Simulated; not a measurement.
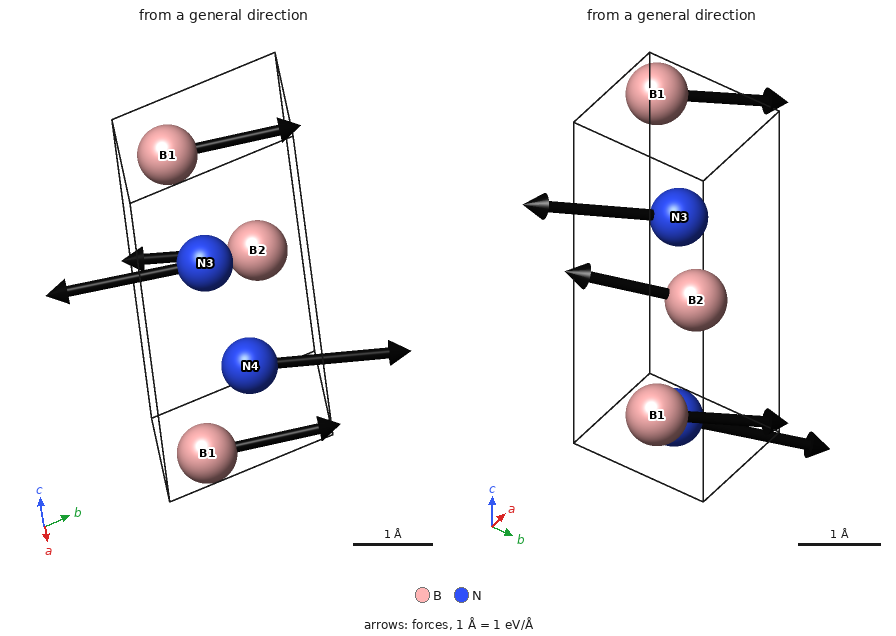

The crystal in a spheres-only representation, seen from two general directions. The simulation cell is drawn as a box. The arrows are the computed forces on the atoms.

System: BN. Run with DFT r2SCAN, scalar-relativistic, plane waves, PAW and these settings: plane waves up to 500 eV, a 12×12×6 mesh of k-points, Gaussian smearing of 0.05 eV, no spin polarisation.

**Is the structure at rest?**

No. The atoms still feel forces of up to about 1.7 eV/Å, far above a usual threshold of 0.01 to 0.03 eV/Å.

**Which atom is pushed hardest?**

N3 and N4, about 1.7 eV/Å.

**State the average force for each kind of atom.**

Mean magnitudes: about B 1.4 eV/Å, N 1.7 eV/Å.

Source of the structure: a structure listed in the Materials Project. The cell was then strained or its atoms displaced on purpose. It was run through an electronic-structure code as a DFT input.

Run time: the r2SCAN single point behind this (4 atoms in its input) took 1.5 s on 2 threads of AMD EPYC 9R45 (Zen 5), with a peak memory of 0.48 GiB. The host was shared, and the program was a development build.
